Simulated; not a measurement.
ScAl2

The calculation's input:

```
crystal:
  lattice:
    - [0.0, 3.7776526849, 3.7776526849]
    - [3.7776526849, 0.0, 3.7776526849]
    - [3.7776526849, 3.7776526849, 0.0]
  atoms:
    - { symbol: Sc, position: [0.5, 0.5, 0.5] }
    - { symbol: Sc, position: [0.75, 0.75, 0.75] }
    - { symbol: Al, position: [0.125, 0.125, 0.125] }
    - { symbol: Al, position: [0.625, 0.125, 0.125] }
    - { symbol: Al, position: [0.125, 0.625, 0.125] }
    - { symbol: Al, position: [0.125, 0.125, 0.625] }
basis:
  ecutwfc: 500
kpoints:
  mp_grid: { grid: [8, 8, 8] }
hamiltonian:
  xc: r2scan
scf:
  occupations: { method: gaussian, width: 0.1 }
output:
  forces: true
  stress: true
  eigenvalues: true
  write_density: true
  write_potential: true
  elf: true
  volumetric_format: npy
relax:
  adjacent_minimum: "off"
  f_tol: 0.01
  max_steps: 60
  cell: { stress_tol: 0.05 }
```

Run with:

```sh
dft run input.yaml --threads 1 --pin off --max-ram 2560MiB --backend cpu --events-out ev --progress --plain --runs-dir out
```

Below, planes, directions and counts refer to the conventional cell (a = 7.56 Å, b = 7.56 Å, c = 7.56 Å, α = 90.00°, β = 90.00°, γ = 90.00°).

The fields are those of the relaxed geometry.

Space group Fd-3m; a cell that goes back to a database of computed crystals (as listed there, or changed since), not necessarily the ambient phase.

Theory: DFT r2SCAN, scalar-relativistic, plane waves, PAW.

In a PAW calculation such maps are meaningful between the atoms, not at the nuclei.

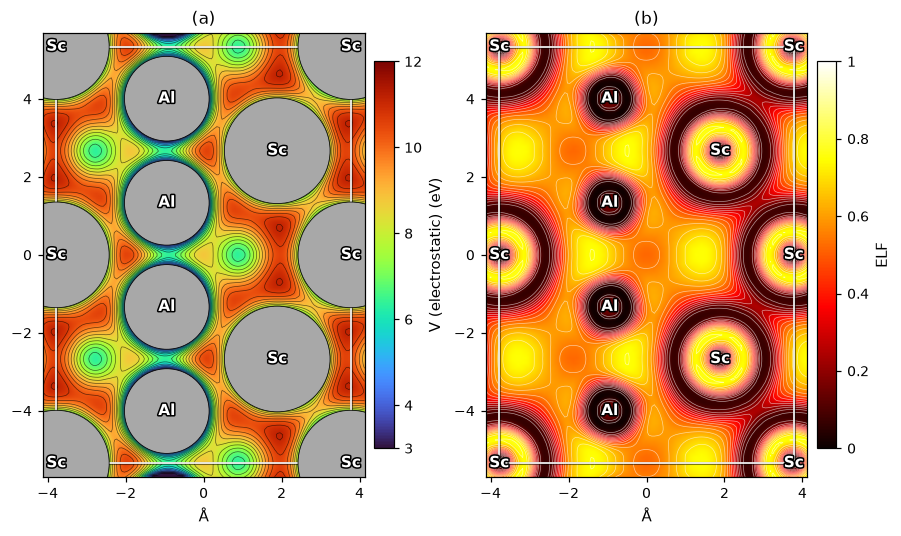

Figure 1. (a) electrostatic potential (local pseudopotential plus Hartree) felt by an electron; (b) electron localisation function on the (110) plane of the conventional cell. Grey discs cover the atomic cores in the potential map.

Read the bonding off the picture.

Answer. The section cuts through Sc and Al sites. Al–Al (2.67 Å): the ELF peaks at about 0.70 between the atoms. Sc–Al (3.13 Å): the ELF peaks at about 0.60 in the valence shell of Al, 1.1 Å from its nucleus, and is about 0.35 at the midpoint. Sc–Sc (3.27 Å): the ELF is about 0.25 at the midpoint: no shared electron pair shows on this line. The features right at Sc lie inside the PAW spheres, where the map follows smoothed inner orbitals and isn't to be read closely. Outside the cores the potential energy rises away from the atoms and is highest about 1.8 Å from the nearest atoms; its zero is arbitrary.

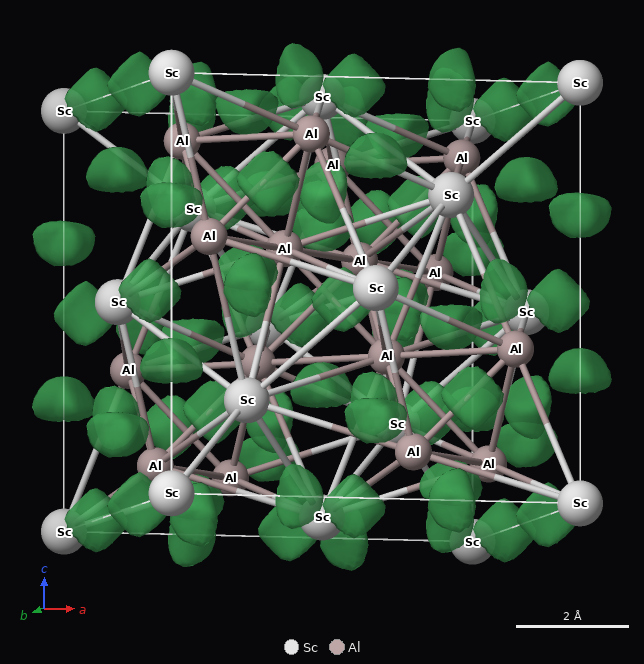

Figure 2. Isosurface of the electron localisation function at 0.7 (green), seen at an oblique angle. Core shells and regions of very low density are left out. Sticks mark near contacts.

Identify the bonds, lone pairs and shells in this picture.

Answer. At this value the surface marks out 48 pockets between the atoms, centred on no nucleus (multi-centre or interstitial), counted in one cell of 24 atoms. Regions shared between cells count once.

Metal or insulator at this level of theory?

Answer. It is gapless in this calculation (a metal or semimetal).

Time and hardware: the r2SCAN cell relaxation behind this (6 atoms in its input) needed 23 s of wall time on one thread of Arm Neoverse V1, with a peak memory of 0.7 GiB. The host was shared with other jobs. The program was a development build.
